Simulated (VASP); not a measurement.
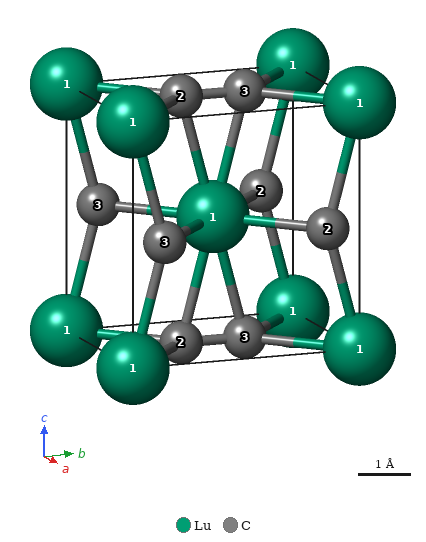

The structure (ball-and-stick view of the cell 2 times as large as that of the calculation, set on its symmetry axes, seen slightly off an axis; atoms are numbered from 1 in the order of the input). Near neighbours in the crystal (not all of them lie inside the picture): Lu has 8 C at 2.45 to 2.52 Å; C has 1 C at 1.31 Å and 4 Lu at 2.45 to 2.52 Å.

**Optical-spectrum calculation of LuC$_{2}$ (part 1 of 3)**

- system: LuC$_{2}$ (Immm, 3 atoms in the cell)
- method: Kohn-Sham DFT of a periodic cell, PBE with dDsC, VASP PAW PBE potentials, recommended, no spin polarisation (VASP 6.6.1)

The structure derives from a Materials Project entry.

INCAR
```
PREC = Accurate ; ENCUT = 520
EDIFF = 1E-7 ; ISMEAR = -1
SIGMA = 0.1 ; LREAL = F
LASPH = T ; NELM = 80
ALGO = Normal ; ISIF = 2
LWAVE = F ; LCHARG = F
GGA = PE ; IVDW = 4
LOPTICS = T ; NBANDS = 40
NEDOS = 2000 ; CSHIFT = 0.05
```

KPOINTS
```
Automatic mesh
0
Gamma
  9 9 9
```

POSCAR
```
LuC2
1.0
   -1.7780461642      2.3367538595      2.4315060000
    1.7780461642     -2.3367538595      2.4315060000
    1.7780461642      2.3367538595     -2.4315060000
Lu C
1 2
Direct
    0.0000000000      0.0000000000      0.0000000000
    0.3597850000      0.5000000000      0.8597850000
    0.6402150000      0.5000000000      0.1402150000
```

Run as:
```bash
cat potpaw_PBE.64/Lu/POTCAR potpaw_PBE.64/C/POTCAR > POTCAR
mpirun -np 1 vasp_std > vasp.out
```

OSZICAR
```
N       E                     dE             d eps       ncg     rms          rms(c)
DAV:   1     0.214247543548E+03    0.21425E+03   -0.10680E+04 15344   0.262E+03
DAV:   2    -0.563012170633E+01   -0.21988E+03   -0.19387E+03 11928   0.474E+02
DAV:   3    -0.251667637230E+02   -0.19537E+02   -0.18812E+02 11240   0.777E+01
DAV:   4    -0.259835273321E+02   -0.81676E+00   -0.81353E+00 11728   0.149E+01
DAV:   5    -0.259955035299E+02   -0.11976E-01   -0.11974E-01 11760   0.180E+00    0.102E+01
DAV:   6    -0.233169290355E+02    0.26786E+01   -0.20814E+00 16800   0.264E+01    0.464E+00
DAV:   7    -0.231997612569E+02    0.11717E+00   -0.75450E-01 14832   0.941E+00    0.231E+00
DAV:   8    -0.231953914434E+02    0.43698E-02   -0.72969E-02 14224   0.161E+00    0.835E-01
DAV:   9    -0.231959409082E+02   -0.54946E-03   -0.67240E-03 15768   0.832E-01    0.129E-01
DAV:  10    -0.231963425190E+02   -0.40161E-03   -0.73530E-04 12896   0.219E-01    0.249E-02
DAV:  11    -0.231963704772E+02   -0.27958E-04   -0.40394E-05 14112   0.663E-02    0.957E-03
DAV:  12    -0.231963724934E+02   -0.20162E-05   -0.62628E-06 11904   0.139E-02    0.140E-03
DAV:  13    -0.231963725770E+02   -0.83592E-07   -0.28354E-07 12384   0.341E-03
   1 F= -.23753573E+02 E0= -.23737755E+02  d E =-.316360E-01
 imaginary and real dielectric function
```

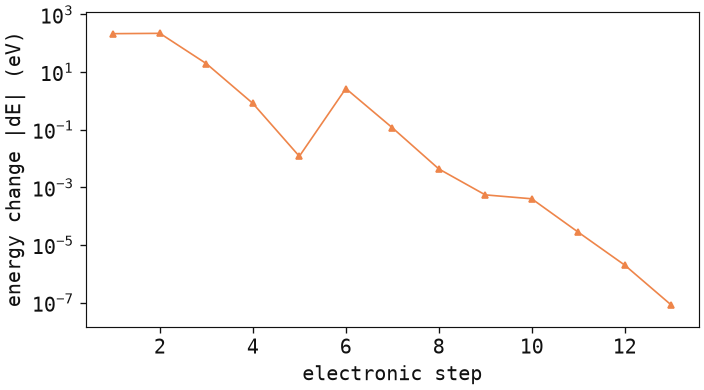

Convergence of the self-consistent field: energy change |dE| against the electronic step. It takes 13 electronic steps. The density is held fixed in the first few steps, and dE rises again when its update begins.

Parts of OUTCAR
```
PREC = Accurate
   ENCUT = 520
   EDIFF = 1E-7
   ISMEAR = -1
   LREAL = F
   LASPH = T
   NELM = 80
   ISIF = 2
   GGA = PE
   IVDW = 4
  IVDW =   4
  VDW_RADIUS =    50.000 A
  VDW_S6 aka ATT0 =    13.960
  VDW_SR aka BTT0 =     1.320

 ion  position               nearest neighbor table
   1  0.000  0.000  0.000-   2 2.45   3 2.45   2 2.45   3 2.45   2 2.52   3 2.52   3 2.52   2 2.52

   2  0.360  0.500  0.860-   3 1.31   1 2.45   1 2.45   1 2.52   1 2.52
   3  0.640  0.500  0.140-   2 1.31   1 2.45   1 2.45   1 2.52   1 2.52

  LATTYP: Found a body centered orthorhombic cell.
 ALAT       =     3.5560923284
 B/A-ratio  =     1.3142256408
 C/A-ratio  =     1.3675156748

  Lattice vectors:

 A1 = (  -1.7780461642,   2.3367538595,   2.4315060000)
 A2 = (   1.7780461642,  -2.3367538595,   2.4315060000)
 A3 = (   1.7780461642,   2.3367538595,  -2.4315060000)

Analysis of symmetry for initial positions (statically):
=====================================================================
 Subroutine PRICEL returns:
 Original cell was already a primitive cell.

 Routine SETGRP: Setting up the symmetry group for a
 body centered orthorhombic supercell.

 Subroutine GETGRP returns: Found  8 space group operations
 (whereof  8 operations were pure point group operations)
 out of a pool of  8 trial point group operations.

The static configuration has the point symmetry D_2h.

Analysis of symmetry for dynamics (positions and initial velocities):
=====================================================================
 Subroutine PRICEL returns:
 Original cell was already a primitive cell.

 Routine SETGRP: Setting up the symmetry group for a
 body centered orthorhombic supercell.

 Subroutine GETGRP returns: Found  8 space group operations
 (whereof  8 operations were pure point group operations)
 out of a pool of  8 trial point group operations.

The dynamic configuration has the point symmetry D_2h.

 Subroutine INISYM returns: Found  8 space group operations
 (whereof  8 operations are pure point group operations),
 and found     1 'primitive' translations

----------------------------------------------------------------------------------------

                                     Primitive cell

  volume of cell :      40.4102

  direct lattice vectors                    reciprocal lattice vectors
    -1.778046164  2.336753859  2.431506000     0.000000000  0.213972044  0.205633875
     1.778046164 -2.336753859  2.431506000     0.281207547  0.000000000  0.205633875
     1.778046164  2.336753859 -2.431506000     0.281207547  0.213972044  0.000000000

  length of vectors
     3.812359924  3.812359924  3.812359924     0.296764766  0.348371892  0.353357779

  position of ions in fractional coordinates (direct lattice)
     0.000000000  0.000000000  0.000000000
     0.359785000  0.500000000  0.859785000
     0.640215000  0.500000000  0.140215000

  ion indices of the primitive-cell ions
   primitive index   ion index
                 1           1
                 2           2
                 3           3

----------------------------------------------------------------------------------------

 KPOINTS: Automatic mesh

Automatic generation of k-mesh.
 Grid dimensions read from file:
 generate k-points for:    9    9    9

 Generating k-lattice:

  Cartesian coordinates                     Fractional coordinates (reciprocal lattice)
     0.000000000  0.023774672  0.022848208     0.111111111  0.000000000  0.000000000
     0.031245283  0.000000000  0.022848208     0.000000000  0.111111111  0.000000000
     0.031245283  0.023774672  0.000000000     0.000000000  0.000000000  0.111111111

  Length of vectors
     0.032973863  0.038707988  0.039261975

  Shift w.r.t. Gamma in fractional coordinates (k-lattice)
     0.000000000  0.000000000  0.000000000

 Subroutine IBZKPT returns following result:
 ===========================================

 Found    125 irreducible k-points:

 Following reciprocal coordinates:
            Coordinates               Weight
  0.000000  0.000000  0.000000      1.000000
  0.111111 -0.000000  0.000000      4.000000
  0.222222  0.000000  0.000000      4.000000
  0.333333  0.000000  0.000000      4.000000
  0.444444  0.000000  0.000000      4.000000
 -0.000000  0.111111  0.000000      4.000000
  0.111111  0.111111  0.000000      8.000000
  0.222222  0.111111 -0.000000      8.000000
  0.333333  0.111111  0.000000      8.000000
  0.444444  0.111111  0.000000      8.000000
 -0.444444  0.111111  0.000000      8.000000
 -0.333333  0.111111  0.000000      8.000000
 -0.222222  0.111111  0.000000      8.000000
 -0.111111  0.111111  0.000000      4.000000
  0.000000  0.222222  0.000000      4.000000
  0.111111  0.222222  0.000000      8.000000
  0.222222  0.222222  0.000000      8.000000
  0.333333  0.222222  0.000000      8.000000
  0.444444  0.222222 -0.000000      8.000000
 -0.444444  0.222222  0.000000      8.000000
 -0.333333  0.222222  0.000000      8.000000
 -0.222222  0.222222  0.000000      4.000000
 -0.111111  0.222222  0.000000      8.000000
  0.000000  0.333333  0.000000      4.000000
 [... further k-points ...]
   k-points           NKPTS =    125   k-points in BZ     NKDIM =    125   number of bands    NBANDS=     40
   number of dos      NEDOS =   2000   number of ions     NIONS =      3
   total plane-waves  NPLWV =  21952
   dimension x,y,z NGX =    28 NGY =   28 NGZ =   28
   dimension x,y,z NGXF=    56 NGYF=   56 NGZF=   56
   ions per type =               1   2
   NGX,Y,Z   is equivalent  to a cutoff of  12.21, 12.21, 12.21 a.u.
   NGXF,Y,Z  is equivalent  to a cutoff of  24.42, 24.42, 24.42 a.u.
 SYSTEM =  unknown system
   PREC   = accura    normal or accurate (medium, high low for compatibility)
   ISTART =      0    job   : 0-new  1-cont  2-samecut
   ICHARG =      2    charge: 1-file 2-atom 10-const
   ISPIN  =      1    spin polarized calculation?
   LNONCOLLINEAR =      F non collinear calculations
   LSORBIT =      F    spin-orbit coupling
   LASPH  =      T    aspherical Exc in radial PAW
   ENCUT  =  520.0 eV  38.22 Ry    6.18 a.u.   7.09  7.09  7.09*2*pi/ulx,y,z
   NELM   =     80;   NELMIN=  2; NELMDL= -5     # of ELM steps
   EDIFF  = 0.1E-06   stopping-criterion for ELM
   LREAL  =      F    real-space projection
   EDIFFG = 0.1E-05   stopping-criterion for IOM
   NSW    =      0    number of steps for IOM
   IBRION =     -1    ionic relax: 0-MD 1-quasi-New 2-CG
   NFREE  =      0    steps in history (QN), initial steepest desc. (CG)
   ISIF   =      2    stress and relaxation
   ISYM   =      2    0-nonsym 1-usesym 2-fastsym
   POTIM  = 0.5000    time-step for ionic-motion
   TEBEG  =    0.0;   TEEND  =   0.0 temperature during run
   PSTRESS=    0.0 pullay stress
   NELECT =      33.0000    total number of electrons
   NUPDOWN=      -1.0000    fix difference up-down
   EMIN   =  10.00;   EMAX   =-10.00  energy-range for DOS
   EFERMI =   0.00;   METHOD = LEGACY
   ISMEAR =    -1;   SIGMA  =   0.10  broadening in eV -4-tet -1-fermi 0-gaus
   EFERMI_NEDOS =   21; number of points for ismear=-14 and -15
   IALGO  =     38    algorithm
   IMIX   =      4    mixing-type and parameters
     AMIX     =   0.40;   BMIX     =  1.00
     AMIX_MAG =   1.60;   BMIX_MAG =  1.00
  volume/ion in A,a.u.               =      13.47        90.90
  Fermi-wavevector in a.u.,A,eV,Ry     =   1.530203  2.891664 31.858328  2.341521
  Thomas-Fermi vector in A             =   2.637718
   LORBIT       =      0    0 simple, 1 ext, 2 COOP (PROOUT), +10 PAW based schemes
   GGA     = PE    functional components
   LHFCALC =     F    Hartree Fock is set to
   AEXX    =    0.0000 exact exchange contribution
   IVDW    =     4    specifies the selected vdW correction
   LEPSILON=     F    determine dielectric tensor
   LRPA    =     F    only Hartree local field effects (RPA)
 non-spin polarized calculation
  energy-cutoff  :      520.00
  volume of cell :       40.41
 maximum number of plane-waves:      1104
   NGX = 15   NGY = 15   NGZ = 15

 number of electron      33.0000004 magnetization

 Free energy of the ion-electron system (eV)
  ---------------------------------------------------
  ext. energy  EPLUGINS =         0.00000000
  ---------------------------------------------------
  free energy    TOTEN  =       -23.19637258 eV

  energy without entropy =      -23.16473662  energy(sigma->0) =      -23.18055460

 E-fermi :   4.2993     XC(G=0): -11.3639     alpha+bet :-11.1313

 val. band max:        4.2810728824   @ k =   0.2222   0.1111  -0.0000
 cond. band min:       4.3016416804   @ k =  -0.3333   0.3333   0.2222
 fundamental gap:      0.0205687981
 Fermi energy:         4.2993102102

 k-point     1 :       0.0000    0.0000    0.0000
  band No.  band energies     occupation
      1     -51.9379      2.00000
      2     -22.6108      2.00000
      3     -22.5707      2.00000
      4     -22.5313      2.00000
      5     -11.4601      2.00000
      6      -1.9366      2.00000
      7      -1.8235      2.00000
      8      -0.8912      2.00000
      9      -0.8903      2.00000
     10      -0.7170      2.00000
     11      -0.7045      2.00000
     12      -0.6596      2.00000
     13      -0.6546      2.00000
     14       0.0295      2.00000
     15       1.5285      2.00000
     16       1.5291      2.00000
     17       1.8859      2.00000
     18       3.4742      1.99948
     19       6.7454      0.00000
     20       6.8555      0.00000
     21       8.6511      0.00000
     22      11.5383      0.00000
     23      12.6523      0.00000
     24      14.2452      0.00000
     25      15.0875      0.00000
     26      16.3446      0.00000
     27      19.5445      0.00000
     28      20.0705      0.00000

 k-point     2 :       0.1111   -0.0000    0.0000
  band No.  band energies     occupation
      1     -51.9373      2.00000
      2     -22.6286      2.00000
      3     -22.5795      2.00000
      4     -22.5352      2.00000
      5     -11.3598      2.00000
      6      -2.5860      2.00000
      7      -1.3543      2.00000
      8      -0.8805      2.00000
      9      -0.8748      2.00000
     10      -0.7127      2.00000
     11      -0.6981      2.00000
     12      -0.6640      2.00000
     13      -0.6566      2.00000
     14       0.0503      2.00000
     15       1.0104      2.00000
     16       1.2087      2.00000
     17       2.5104      2.00000
     18       3.9265      1.95304
     19       6.6843      0.00000
     20       7.1022      0.00000
     21       9.0813      0.00000
     22      11.1934      0.00000
     23      13.0337      0.00000
     24      13.8271      0.00000
     25      14.5857      0.00000
     26      16.1470      0.00000
     27      19.2917      0.00000
     28      20.2544      0.00000

 k-point     3 :       0.2222    0.0000    0.0000
  band No.  band energies     occupation
      1     -51.9356      2.00000
      2     -22.6939      2.00000
      3     -22.5804      2.00000
      4     -22.5450      2.00000
      5     -11.0950      2.00000
      6      -3.3439      2.00000
      7      -1.1078      2.00000
      8      -0.8497      2.00000
      9      -0.8412      2.00000
     10      -0.7058      2.00000
     11      -0.6879      2.00000
     12      -0.6783      2.00000
     13      -0.6574      2.00000
     14       0.2666      2.00000
     15       0.3364      2.00000
     16       0.6577      2.00000
     17       3.5419      1.99897
     18       4.8829      0.00582
     19       6.4768      0.00000
     20       7.7687      0.00000
     21      10.1685      0.00000
     22      10.5597      0.00000
     23      12.4651      0.00000
     24      13.3520      0.00000
     25      14.0898      0.00000
     26      15.7328      0.00000
     27      19.2191      0.00000
     28      19.9955      0.00000

 k-point     4 :       0.3333    0.0000    0.0000
  band No.  band energies     occupation
      1     -51.9336      2.00000
      2     -22.7721      2.00000
      3     -22.5753      2.00000
      4     -22.5562      2.00000
      5     -10.7700      2.00000
      6      -4.0068      2.00000
      7      -1.0311      2.00000
      8      -0.8338      2.00000
      9      -0.7966      2.00000
     10      -0.7073      2.00000
     11      -0.6920      2.00000
     12      -0.6914      2.00000
     13      -0.6572      2.00000
     14      -0.3108      2.00000
     15       0.1897      2.00000
     16       0.8015      2.00000
     17       4.6965      0.03697
     18       6.0273      0.00000
     19       6.2009      0.00000
     20       8.6166      0.00000
     21       9.9352      0.00000
     22      10.7430      0.00000
     23      11.8671      0.00000
     24      12.0561      0.00000
     25      13.7426      0.00000
     26      16.6892      0.00000
     27      18.0050      0.00000
     28      20.0333      0.00000

 k-point     5 :       0.4444    0.0000    0.0000
  band No.  band energies     occupation
      1     -51.9324      2.00000
      2     -22.8228      2.00000
      3     -22.5715      2.00000
      4     -22.5634      2.00000
      5     -10.5396      2.00000
      6      -4.4065      2.00000
      7      -0.9817      2.00000
      8      -0.8726      2.00000
      9      -0.7449      2.00000
     10      -0.7203      2.00000
     11      -0.6923      2.00000
     12      -0.6910      2.00000
     13      -0.6549      2.00000
     14      -0.6333      2.00000
     15      -0.0940      2.00000
     16       1.2012      2.00000
     17       5.6595      0.00000
     18       5.9792      0.00000
     19       7.0823      0.00000
     20       9.0019      0.00000
     21       9.1573      0.00000
     22      10.7130      0.00000
     23      10.9378      0.00000
     24      11.9072      0.00000
     25      13.9163      0.00000
     26      17.1171      0.00000
     27      17.2931      0.00000
     28      20.4133      0.00000

 [... the levels of 18 k-points are left out ...]

 k-point    24 :       0.0000    0.3333    0.0000
  band No.  band energies     occupation
      1     -51.9283      2.00000
      2     -22.7843      2.00000
      3     -22.6436      2.00000
      4     -22.6010      2.00000
      5     -10.6502      2.00000
      6      -2.8811      2.00000
      7      -2.2624      2.00000
      8      -0.8411      2.00000
      9      -0.7442      2.00000
     10      -0.7263      2.00000
     11      -0.6995      2.00000
     12      -0.6872      2.00000
     13      -0.6552      2.00000
     14      -0.6422      2.00000
     15      -0.0317      2.00000
     16       0.4745      2.00000
     17       4.0826      1.79455
     18       6.4011      0.00000
     19       7.2310      0.00000
     20       8.7479      0.00000
     21      10.6130      0.00000
     22      11.3724      0.00000
     23      12.3815      0.00000
     24      13.0680      0.00000
     25      14.3462      0.00000
     26      16.9019      0.00000
     27      17.8639      0.00000
     28      19.1868      0.00000

 [... further k-points ...]

 [bands above 28 left out]

------------------------ aborting loop because EDIFF is reached ----------------------------------------

  Hirshfeld-DOM and Hirshfeld charges and relative Volumes:
            ion         q(e)           q(e)           rel_vol
   -----------------------------------------------------------
      1     Lu          0.475          0.404          0.874
      2     C          -0.241         -0.202          0.870
      3     C          -0.233         -0.202          0.858

  dDsC method for vdW energy calculation

  Number of pair interactions contributing to vdW energy:   77653

  Edisp (eV):   -0.55720
```

Timing: the VASP run behind this (3 atoms in its input) took 2.3 min on one MPI rank of Intel Xeon Platinum 8488C (Sapphire Rapids). The host was shared with other jobs.
